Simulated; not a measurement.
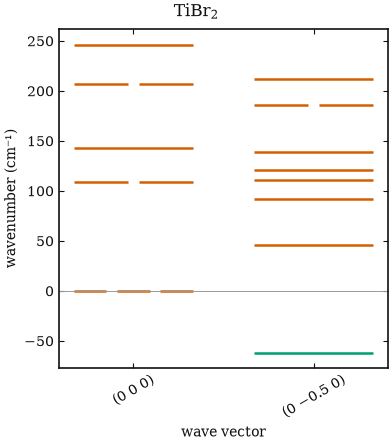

The picture above shows the phonon frequencies at several wave vectors (in fractions of the reciprocal vectors of the given cell) for TiBr₂, space group P-3m1 (No. 164). Imaginary frequencies are drawn as negative.

Structure:
```
CELL_PARAMETERS angstrom
3.74853 0.00000 0.00000
-1.87426 3.24632 0.00000
0.00000 0.00000 7.39121
ATOMIC_POSITIONS crystal
Ti 0.00000 0.00000 0.00000
Br 0.33333 0.66667 0.21494
Br 0.66667 0.33333 0.78506
```

Calculation: harmonic phonon frequencies at the irreducible points of a q mesh with atoms at rest in the given cell, q in fractions of the reciprocal cell vectors, no long-range term at q = 0, imaginary frequencies are negative, the first points where there are many; plane waves with PAW datasets. Level: PBE, collinear spin. The state reached is ferromagnetic.

wave cutoff 420 eV; k mesh 12×12×6; occupations Gaussian; smearing width 0.2 eV; pressure 0 GPa; phonon method linear response; q mesh 2×2×1.

**Are there unstable modes?**

Imaginary modes appear at (0 −0.5 0), the softest at 61.8i cm⁻¹, so the structure is dynamically unstable.

**What is the highest frequency?**

The highest mode among the wave vectors computed lies at 246.3 cm⁻¹, at (0 0 0).

Caveats: levels loosely converged; metal sensitive to the k mesh; vibrations at or below zero.

The computed values:

```json
{"at": "(0 0 0)", "frequency (cm⁻¹)": "0.0"}
{"at": "(0 0 0)", "frequency (cm⁻¹)": "0.0"}
{"at": "(0 0 0)", "frequency (cm⁻¹)": "0.0"}
{"at": "(0 0 0)", "frequency (cm⁻¹)": "108.6"}
{"at": "(0 0 0)", "frequency (cm⁻¹)": "108.6"}
{"at": "(0 0 0)", "frequency (cm⁻¹)": "142.8"}
{"at": "(0 0 0)", "frequency (cm⁻¹)": "207.2"}
{"at": "(0 0 0)", "frequency (cm⁻¹)": "207.2"}
{"at": "(0 0 0)", "frequency (cm⁻¹)": "246.3"}
{"at": "(0 -0.5 0)", "frequency (cm⁻¹)": "-61.8"}
{"at": "(0 -0.5 0)", "frequency (cm⁻¹)": "45.8"}
{"at": "(0 -0.5 0)", "frequency (cm⁻¹)": "92.2"}
{"at": "(0 -0.5 0)", "frequency (cm⁻¹)": "111.2"}
{"at": "(0 -0.5 0)", "frequency (cm⁻¹)": "120.5"}
{"at": "(0 -0.5 0)", "frequency (cm⁻¹)": "139.0"}
{"at": "(0 -0.5 0)", "frequency (cm⁻¹)": "185.6"}
{"at": "(0 -0.5 0)", "frequency (cm⁻¹)": "188.9"}
{"at": "(0 -0.5 0)", "frequency (cm⁻¹)": "212.0"}
```

Cost: the PBE phonon run behind this needed 16 min (wall time) on one thread of Arm Neoverse V2, with a peak memory of 1.8 GiB. Command: `dft run input.yaml --threads 1 --pin off --max-ram 2560MiB --backend cpu --events-out ev --progress --plain --runs-dir out`. The host was shared, and the program was a development build.
